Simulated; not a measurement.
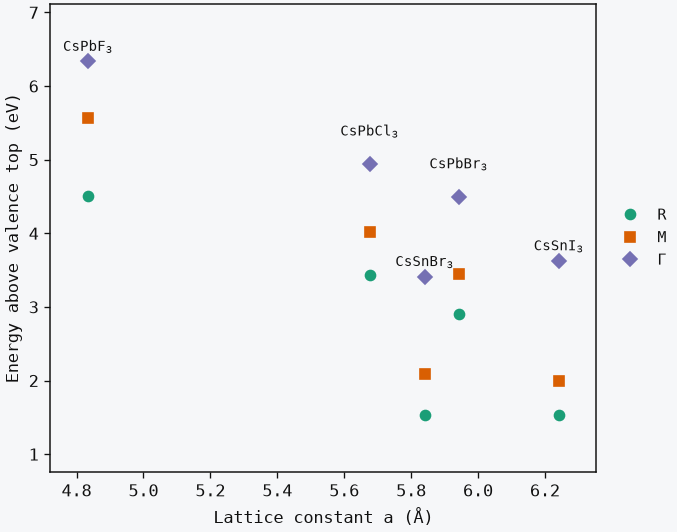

Lowest conduction level at each named k point, counted from the valence-band top at R, for five cubic perovskite-type crystals against the lattice constant, each in a cell relaxed with r2SCAN. All by the program with PBE0, without spin-orbit coupling, no moments; potentials: built-in PAW set.

Does the value at Γ follow the lattice constant?

Answer. Loosely: it tends to fall by about 2.0 eV per Å (correlation −0.90). That rests on CsPbF3 alone: without it the correlation is −0.57. More than one element changes from compound to compound, so size isn't the only cause. The lowest value is 3.41 eV (CsSnBr3) and the highest 6.34 eV (CsPbF3).

With the valence top at R, which of these have their lowest conduction level there too?

Answer. CsPbF3, CsPbCl3, CsSnBr3, CsPbBr3 and CsSnI3 (direct among these points).

| compound | a (Å) | k mesh | R (eV) | M (eV) | Γ (eV) |
| --- | --- | --- | --- | --- | --- |
| CsPbF3 | 4.834 | 4×4×4 | 4.51 | 5.57 | 6.34 |
| CsPbCl3 | 5.677 | 4×4×4 | 3.44 | 4.01 | 4.94 |
| CsSnBr3 | 5.841 | 4×4×4 | 1.53 | 2.09 | 3.41 |
| CsPbBr3 | 5.943 | 4×4×4 | 2.90 | 3.45 | 4.49 |
| CsSnI3 | 6.241 | 2×2×2 | 1.53 | 1.99 | 3.63 |

The PAW data sets were made with another functional. Spin-orbit coupling is left out, which matters for Pb, I, Sn and Br. CsPbF3: the k mesh is thin for exact exchange. CsPbCl3: CsPbCl3 is cubic only at high temperature; at room temperature it is distorted. CsSnBr3: the cell was built by a generator and needn't be a form met in nature. CsPbBr3: CsPbBr3 is cubic only at high temperature; at room temperature it is distorted. CsSnI3: the k mesh is coarse, so the values aren't converged, least of all with exact exchange. CsSnI3: the cell was measured hot, at 500 K. CsSnI3: CsSnI3 is cubic only at high temperature; at room temperature it is distorted.

Timing: 4 of the runs behind this (PBE0 single point; inputs of 5 atoms) took 20 to 77 s of wall time each, on 2 to 4 threads of AMD EPYC 7R13 (Zen 3) or Intel Xeon 6975P-C (Granite Rapids), plus one NVIDIA H100 GPU for 3 of the runs. The hosts were shared, and the program was a development build.
